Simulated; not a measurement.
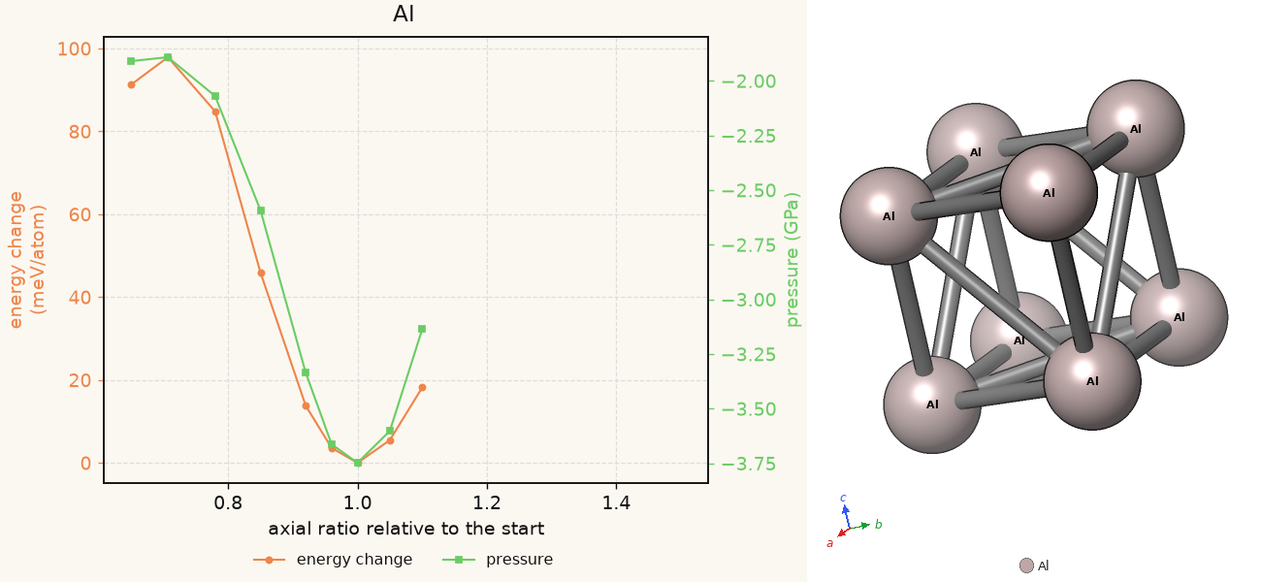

Plotted: energy change and pressure against relative axial ratio for Al, space group Fm-3m (No. 225). The cell is drawn beside the plot.

Starting cell:
```xyz
1
Lattice="0.0000 2.0240 2.0240 2.0240 0.0000 2.0240 2.0240 2.0240 0.0000" Properties=species:S:1:pos:R:3 pbc="T T T"
Al    0.0000    0.0000    0.0000
```

Computed with an electronic-structure code: deformation of a crystal at fixed volume, lengths along the axis scaled against those across it, fractional coordinates fixed, by plane-wave density functional theory with PAW datasets, free energies less that of the undisturbed cell, pressure positive in compression; scalar-relativistic. Level: PBE with D3(BJ), no spin polarisation.

- wave cutoff: 420 eV
- k mesh: 22×22×22
- occupations: Gaussian
- smearing width: 0.15 eV
- k shift: (0, 0, 0) (mesh steps)
- start: as given
- path: tetragonal
- axis direction: (0, 0, 1) (Cartesian unit vector)

The points at relative axial ratio 1.200, 1.300, 1.414 and 1.500 are left out of the plot. What values does the calculation give there?

```tsv
axial ratio relative to the start	energy change (meV/atom)	pressure (GPa)
1.200	71	-1.1
1.300	157	1.7
1.414	297	5.7
1.500	426	9.1
```

Note: reference crystal is not relaxed.

Run times: 13 of the runs behind this (PBE+D3(BJ) single point) took 1.2 to 3.6 s of wall time each (median 3.1 s), on one thread (processor not recorded). The program was a development build.
